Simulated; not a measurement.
# Geometry relaxation of Na₃AgO₂ (part 1 of 2)

Na₃AgO₂ (12 atoms in the cell), computed with DFT, PBE, plane-wave PAW, default files, scalar-relativistic, no spin polarisation.

The structure derives from an entry of the Crystallography Open Database. It belongs to a series of runs on one base structure; here: ions relaxed at fixed cell. Figures and captions count atoms from 1; the log counts them from 0 in places.

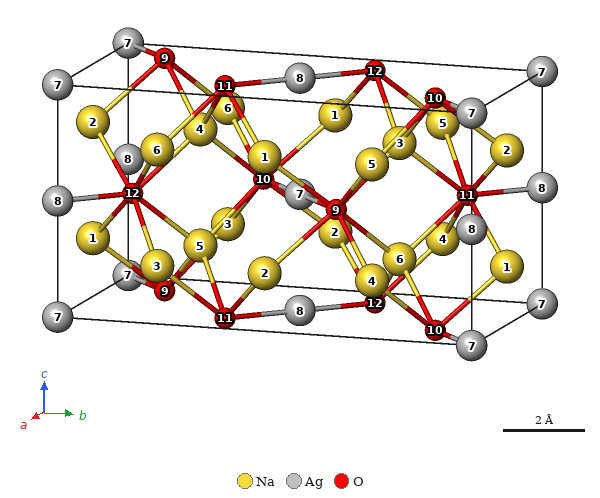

Fig. 1: The structure as given in the input (ball-and-stick view of the cell 2 times as large as that of the calculation, set on its symmetry axes, seen slightly off an axis; atoms are numbered from 1 in the order of the input).

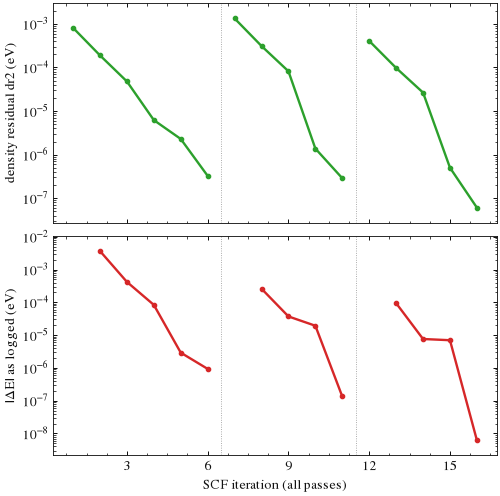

Fig. 2: Convergence of the self-consistent field: density residual dr2 and size of the energy change against the SCF iteration. The dotted lines part the SCF passes of the relaxation: geometry steps, rejected trials and re-solves on a re-selected basis. The passes take 6, 5 and 5 iterations.

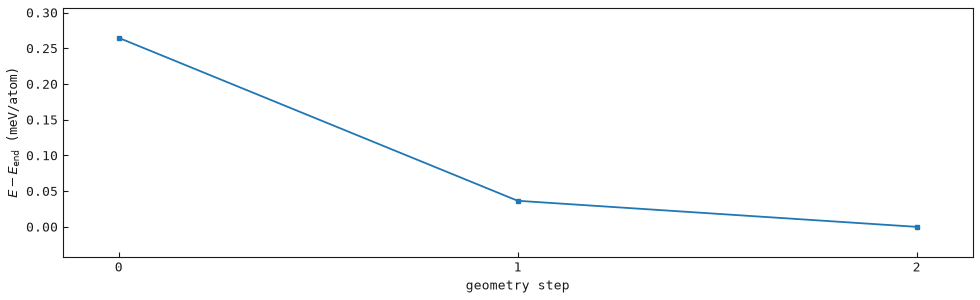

Fig. 3: Progress of the relaxation, step by step (the first geometry is step 0 here and step 1 in the log). The largest moves, 0.012 Å, are those of Na3, Na4, Na5 and Na6. Largest moves by element: Na 0.012 Å, O 0.010 Å. Ag stays in place. The cell doesn't change. Among the contacts that change: Ag7–O10 2.095 → 2.104 Å, Na3–O12 2.402 → 2.394 Å, Na1–O10 2.425 → 2.430 Å. The space group stays Ibam (No. 72). Over 2 geometry steps the energy falls by 0.3 meV per atom. The largest force component goes from 0.099 to 0.0039 eV/Å. (Atoms are counted from 1 in the order of the input.)

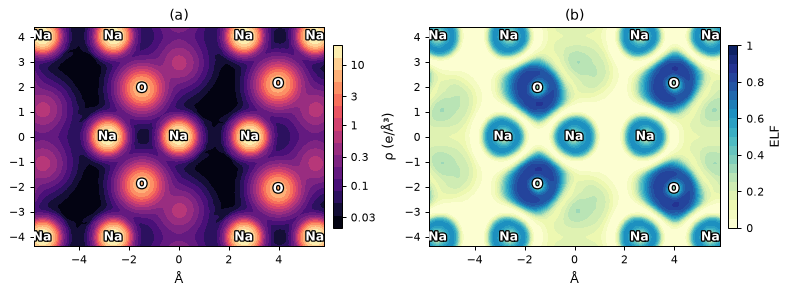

Fig. 4: (a) valence charge density (pseudo); (b) electron localisation function on the (101) plane of the conventional cell. The plane passes through Na and O nuclei. Away from the nuclei the density in this plane falls to 0.01 e/Å³ at its lowest. The strong features right at Na lie inside the PAW spheres (semicore, d or f shells) and say nothing about bonding. The fields are those of the smooth PAW valence density.

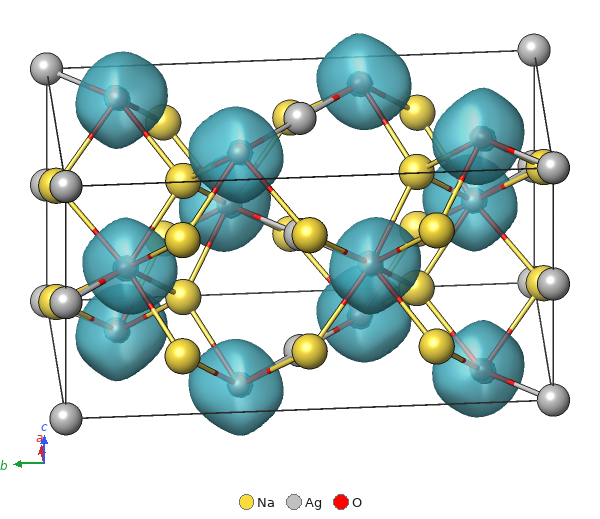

Fig. 5: Isosurface of the electron localisation function at 0.6 (cyan), seen at an oblique angle. Core shells and regions of very low density are left out. Sticks mark near contacts. The outline is the cell set on symmetry axes. Profiles from the grid: Ag–O (2.10 Å): the ELF is about 0.15 at the midpoint.

These pictures come from the run below.

**Input**
```yaml
crystal:
  lattice:
    - [-2.7315, 5.463, 2.963]
    - [2.7315, -5.463, 2.963]
    - [2.7315, 5.463, -2.963]
  atoms:
    - { symbol: Na, position: [0.25, 0.75, 0.5] }
    - { symbol: Na, position: [0.75, 0.25, 0.5] }
    - { symbol: Na, position: [0.4905, 0.25, 0.2405] }
    - { symbol: Na, position: [0.0095, 0.25, 0.7595] }
    - { symbol: Na, position: [0.5095, 0.75, 0.7595] }
    - { symbol: Na, position: [0.9905, 0.75, 0.2405] }
    - { symbol: Ag, position: [0.0, 0.0, 0.0] }
    - { symbol: Ag, position: [0.5, 0.5, 0.0] }
    - { symbol: O, position: [0.1344, 0.2735, 0.4079] }
    - { symbol: O, position: [0.8656, 0.7265, 0.5921] }
    - { symbol: O, position: [0.3656, 0.7735, 0.1391] }
    - { symbol: O, position: [0.6344, 0.2265, 0.8609] }
kpoints:
  mp_grid: { grid: [6, 6, 6] }
scf:
  occupations: { method: fermi_dirac, width: 0.02 }
hamiltonian:
  xc: pbe
  pseudopotentials: { kind: paw }
output:
  forces: true
  stress: true
  populations: true
  efg:
    quadrupole_moments_barn: { Na: 0.104, O: -0.02558 }
    contact_densities: true
  write_density: true
  write_potential: true
  elf: true
  volumetric_format: npy
relax:
  f_tol: 0.02
  max_steps: 60
```

Run as:
```bash
dft run input.yaml --threads 1 --pin off --max-ram 3072MiB --backend cpu --events-out ev --progress --plain --runs-dir out
```

**What the program printed**
```
Warning: output.stress: scf.convergence.dr2_threshold = 1e-7 eV (the SCF's general default) is looser than the 1.2e-9 eV advised for a printed stress (1e-10 eV for each atom of the cell: 12). What an SCF threshold leaves in a stress goes as its square root, and in the free energy as the threshold itself, and one threshold admits the most on a small cell: of the crystals measured, under no hybrid functional and no lock of the moments, on runs that ended without the residual-converged pass, on stresses that held no estimate of that error, the worst erred by over 100 MPa in a component at 1e-7 eV an atom and by under 5 at 1e-10. Every solve of this run answers to scf.convergence.dr2_threshold, and the tensor of one is reported: a single SCF on the reported geometry and on this run's grids (its basis.xc_grid and basis.ecutrho_ratio typed), with scf.convergence.dr2_threshold at 1.2e-9 eV or tighter, prints it and tightens no other solve. Else set scf.convergence.dr2_threshold to 1.2e-9 eV or tighter. The threshold is an SCF's pass mark: one that does not reach it within its budget of iterations ends unconverged, or closes short of it on a stop that the run arms, and scf.convergence.dr2_threshold's page says what that costs each kind of run
Ag: output.efg is read without spin–orbit coupling, which moves field gradients at and beside such atoms by some per cent and up to a factor of two; PAW files take it under magnetization.noncollinear and magnetization.spin_orbit
Engine: dft, aarch64-unknown-linux-gnu
Pseudopotentials: kind: paw
Pseudopotential: Na, paw, valence charge 9, recommended cutoff 420 eV (normal), Na.paw
Pseudopotential: Ag, paw, valence charge 19, recommended cutoff 420 eV (normal), Ag.paw
Pseudopotential: O, paw, valence charge 6, recommended cutoff 420 eV (normal), O.paw
Functional definition: PBE
  parameter kappa = 0.804
  parameter beta = 0.06672455060314922
  exchange = pbe_x(kappa = kappa, mu = beta*pi^2/3)
  correlation = pbe_c(beta = beta)
Crystal: 12 atoms, lattice volume = 176.858 Å³
Basis set: ecut = 420 eV, 3447 PW (Γ), exchange–correlation on 96×96×96 points (8 copies of the dense FFT grid, shifted against one another)
Bands: 70, of which v1, the nominal top of the filled ones, is band 58 counted from 1 (57 counted from 0)
Symmetry: 8 space group operations
Space group: Ibam (ITA 72), of the structure as read, at distance tolerance 5.6e-5 Å
k-points: 46 of 216
Non-local potential: Na, projectors of the file, l = 0: 3, l = 1: 2, l = 2: 1
Non-local potential: Ag, projectors of the file, l = 0: 3, l = 1: 2, l = 2: 2, l = 3: 1
Non-local potential: O, projectors of the file, l = 0: 2, l = 1: 2, l = 2: 1
PAW form: soft (Blöchl's): semilocal exchange-correlation on the pseudo side does not see the compensation charge
PAW one-centre angular grid: Na, 110 points (default); XC on 64 Gauss nodes
PAW one-centre angular grid: Ag, 590 points (default); XC on 64 Gauss nodes
PAW one-centre angular grid: O, 110 points (default); XC on 64 Gauss nodes
Initial density: superposition of atomic densities (neutral atoms: chi_scale 0, normalization atom), corrected by the library's trained network
Initial wavefunctions: pseudopotential atomic-orbital guess
Functional: x = pbe(κ = 0.804, μ = 0.2195149727645171), c = pbe(β = 0.06672455060314922)
SCF iter   1: F=—  HF=-26371.842172 eV  |F-HF|=—  |Δ(HF+E_count)|=         —  Δρ=1.20e-3  dr2=8.09e-4  ethr=1.77e-3  ⟨swp⟩=6.1  Hψ=10843  notcnv=0  defer=11
preconditioner: auto → Resta (q_TF=auto, 2.543 Å⁻¹)  ε∞=3.0  [insulator: Δε(μ)=1.179 eV  Ē_g=18.314 eV  σ=0.020 eV  W_gap=1.00  n_scr=48 (ndim 8)  ℏωp=26.2 eV  f_vac=0.108  D(μ)=0.00/eV (n_scr^D=0)  ε∞_Penn≈3.0]
SCF iter   2: F=—  HF=-26371.845845 eV  |F-HF|=—  |Δ(HF+E_count)|=   3.67e-3  Δρ=5.99e-4  dr2=1.89e-4  ethr=6.98e-7  ⟨swp⟩=3.0  Hψ=7051  notcnv=0  defer=255
SCF iter   3: F=—  HF=-26371.846265 eV  |F-HF|=—  |Δ(HF+E_count)|=   4.20e-4  Δρ=2.41e-4  dr2=4.78e-5  ethr=1.63e-7  ⟨swp⟩=2.0  Hψ=5520  notcnv=0  defer=255
iter 4 did not close the SCF: its close was put off for the readings that it lacked (scf_convergence_deferred on its scf_iter line)
SCF iter   4: F=-26371.846349 eV  HF=-26371.846348 eV  |F-HF|=1.16e-6  |Δ(HF+E_count)|=   8.35e-5  Δρ=6.07e-5  dr2=6.20e-6  ethr=4.12e-8  ⟨swp⟩=2.0  Hψ=4090  notcnv=0  defer=255
iter 5 did not close the SCF: its close was put off for the readings that it lacked (scf_convergence_deferred on its scf_iter line)
SCF iter   5: F=-26371.846351 eV  HF=-26371.846351 eV  |F-HF|=6.33e-8  |Δ(HF+E_count)|=   2.91e-6  Δρ=3.55e-5  dr2=2.29e-6  ethr=5.35e-9  ⟨swp⟩=2.0  Hψ=4090  notcnv=0  defer=255
SCF iter   6: F=-26371.846352 eV  HF=-26371.846352 eV  |F-HF|=2.33e-7  |Δ(HF+E_count)|=   9.31e-7  Δρ=1.32e-5  dr2=3.26e-7  ethr=1.98e-9  ⟨swp⟩=6.0  Hψ=19136  notcnv=0
SCF 1 converged in 6 iterations: F = -26371.846352 eV  dr2 = 3.26e-7
  greatest PAW one-centre occupation: 1.000 electrons in one spin orbital (limit 2), on the Ag atom at site 7 (counted from 0), in its partial waves of l = 0
relax step   1: F+E_penalty+E_count = -26371.84635234 eV  Δ(F+E_penalty+E_count) = +0.000e0 eV  max|allowed force component| = 9.922e-2 eV/Å  Δτ_max = 0.0000 Å  (6 SCF iters, dr2 threshold 1.00e-5 eV, accepted)
Initial density: handed on by an earlier stage of this run
Initial wavefunctions: those handed on with the density
iter 1 solved again at ethr=1.09e-6 eV; its pass at ethr=3.10e-3 eV (dr2=1.27e-3 eV) is discarded
SCF iter   1: F=—  HF=-26371.849406 eV  |F-HF|=—  |Δ(HF+E_count)|=         —  Δρ=1.15e-3  dr2=1.33e-3  ethr=1.09e-6  ⟨swp⟩=2.0  Hψ=8489  notcnv=0  defer=326
preconditioner: auto → Resta (q_TF=auto, 2.543 Å⁻¹)  ε∞=3.0  [insulator: Δε(μ)=1.180 eV  Ē_g=18.307 eV  σ=0.020 eV  W_gap=1.00  n_scr=48 (ndim 8)  ℏωp=26.2 eV  f_vac=0.108  D(μ)=0.00/eV (n_scr^D=0)  ε∞_Penn≈3.0]
SCF iter   2: F=—  HF=-26371.849146 eV  |F-HF|=—  |Δ(HF+E_count)|=   2.60e-4  Δρ=5.81e-4  dr2=3.10e-4  ethr=1.09e-6  ⟨swp⟩=2.0  Hψ=4027  notcnv=0  defer=326
SCF iter   3: F=—  HF=-26371.849109 eV  |F-HF|=—  |Δ(HF+E_count)|=   3.71e-5  Δρ=2.96e-4  dr2=8.17e-5  ethr=2.67e-7  ⟨swp⟩=2.0  Hψ=4017  notcnv=0  defer=326
SCF iter   4: F=—  HF=-26371.849090 eV  |F-HF|=—  |Δ(HF+E_count)|=   1.93e-5  Δρ=3.08e-5  dr2=1.38e-6  ethr=7.04e-8  ⟨swp⟩=2.0  Hψ=4918  notcnv=0  defer=326
SCF iter   5: F=-26371.849090 eV  HF=-26371.849090 eV  |F-HF|=1.60e-7  |Δ(HF+E_count)|=   1.34e-7  Δρ=1.33e-5  dr2=2.88e-7  ethr=5.30e-10  ⟨swp⟩=8.0  Hψ=21404  notcnv=0
SCF 2 converged in 5 iterations: F = -26371.849090 eV  dr2 = 2.88e-7
  Residual-converged pass: ⟨swp⟩=1.1  Hψ=3407  notcnv=0  max |occ|·‖R‖ = 7.1e-9 eV (tolerance 1.0e-8 eV)  dr2=2.88e-7  dr2_onsite=3.08e-8  max |Δocc| = 3.2e-26
relax step   2: F+E_penalty+E_count = -26371.84909004 eV  Δ(F+E_penalty+E_count) = -2.738e-3 eV  max|allowed force component| = 3.450e-2 eV/Å  Δτ_max = 0.0074 Å  (5 SCF iters, dr2 threshold 6.15e-7 eV, accepted)
SCF iter   1: F=—  HF=-26371.849622 eV  |F-HF|=—  |Δ(HF+E_count)|=         —  Δρ=6.28e-4  dr2=4.06e-4  ethr=4.12e-6  ⟨swp⟩=3.0  Hψ=5527  notcnv=0  defer=326
preconditioner: auto → Resta (q_TF=auto, 2.543 Å⁻¹)  ε∞=3.0  [insulator: Δε(μ)=1.182 eV  Ē_g=18.304 eV  σ=0.020 eV  W_gap=1.00  n_scr=48 (ndim 8)  ℏωp=26.2 eV  f_vac=0.108  D(μ)=0.00/eV (n_scr^D=0)  ε∞_Penn≈3.0]
SCF iter   2: F=—  HF=-26371.849528 eV  |F-HF|=—  |Δ(HF+E_count)|=   9.42e-5  Δρ=3.17e-4  dr2=9.74e-5  ethr=3.50e-7  ⟨swp⟩=2.0  Hψ=4196  notcnv=0  defer=326
SCF iter   3: F=—  HF=-26371.849535 eV  |F-HF|=—  |Δ(HF+E_count)|=   7.60e-6  Δρ=1.54e-4  dr2=2.65e-5  ethr=8.40e-8  ⟨swp⟩=2.0  Hψ=3997  notcnv=0  defer=326
SCF iter   4: F=—  HF=-26371.849528 eV  |F-HF|=—  |Δ(HF+E_count)|=   6.98e-6  Δρ=1.86e-5  dr2=5.02e-7  ethr=2.29e-8  ⟨swp⟩=2.0  Hψ=4917  notcnv=0  defer=326
SCF iter   5: F=-26371.849528 eV  HF=-26371.849528 eV  |F-HF|=3.23e-8  |Δ(HF+E_count)|=   6.20e-9  Δρ=6.05e-6  dr2=6.10e-8  ethr=8.62e-11  ⟨swp⟩=7.3  Hψ=17437  notcnv=0
SCF 3 converged in 5 iterations: F = -26371.849528 eV  dr2 = 6.10e-8
relax step   3: F+E_penalty+E_count = -26371.84952832 eV  Δ(F+E_penalty+E_count) = -4.383e-4 eV  max|allowed force component| = 3.949e-3 eV/Å  Δτ_max = 0.0044 Å  (5 SCF iters, accepted)
NSCF: frozen V_eff on 46 k-points
the band table was solved once a step of the walk had ended and its energy, with any forces and stress, was formed, with the checks that follow a solve (13755 applications of the Hamiltonian). They found nothing against the state; the energy, forces and stress were not computed again (output.eigenvalues in the input reference)
SCF converged after 5 iterations
Free energy (F): -26371.849528 eV
Harris-Foulkes:  -26371.849528 eV  (|F-HF|=3.23e-8)
Internal energy: -26371.849528 eV  (E = F + TS)
E sigma→0 (E₀):  -26371.849528 eV
Fermi energy:    6.988989 eV
--- Per-component energies (eV) ---
  E_band       = -1943.211199
  E_kinetic    = 2481.206685
  E_local      = -14568.847104  (includes V_loc(G=0)·N_el)
  E_nonlocal   = 1044.858194
  E_hartree    = 5726.404806
  E_xc         = -903.069056
  E_vxc        = -1152.336806  (∫ρ·V_xc dr)
  E_paw        = -10012.734846  (= ΣΔE_a)
  E_vpaw       = -1200.932501  (= ΣTr[D̂ρ^β])
  E_aug_tail   = 0.010337  (compensation charges beyond the density's cutoff)
  E_ewald      = -10139.678545
  E_smearing   = -0.000000  (= −TS)
  E_closure    = -0.000000  (closes the sum)
  Σ components = -26371.849528   (vs F -26371.849528, Δ=0.00e0)
--- Forces (eV/Å), atoms counted from 1 ---
  atom   1  Na     0.00000000     0.00000000     0.00000000
  atom   2  Na    -0.00000000     0.00000000     0.00000000
  atom   3  Na     0.00000000    -0.00210917     0.00000000
  atom   4  Na    -0.00000000     0.00210917    -0.00000000
  atom   5  Na     0.00000000     0.00210917     0.00000000
  atom   6  Na     0.00000000    -0.00210917     0.00000000
  atom   7  Ag     0.00000000     0.00000000     0.00000000
  atom   8  Ag     0.00000000     0.00000000    -0.00000000
  atom   9  O     -0.00394943    -0.00074865     0.00000000
  atom  10  O      0.00394943     0.00074865     0.00000000
  atom  11  O     -0.00394943     0.00074865    -0.00000000
  atom  12  O      0.00394943    -0.00074865    -0.00000000
  max |Σ_I F_I| component: 3.47e-18 eV/Å
--- Stress (GPa, compression-positive) ---
        1.463662       0.000000       0.000000
        0.000000       1.340391       0.000000
        0.000000       0.000000       1.661821
  P = ⅓ Tr σ = 1.4886 GPa (14.886 kbar)
```

Cost: the run behind this (12 atoms in its input) needed 94 s of wall time on one thread of Arm Neoverse V1, with a peak memory of 0.77 GiB. The host was shared with other jobs. The program was a development build.
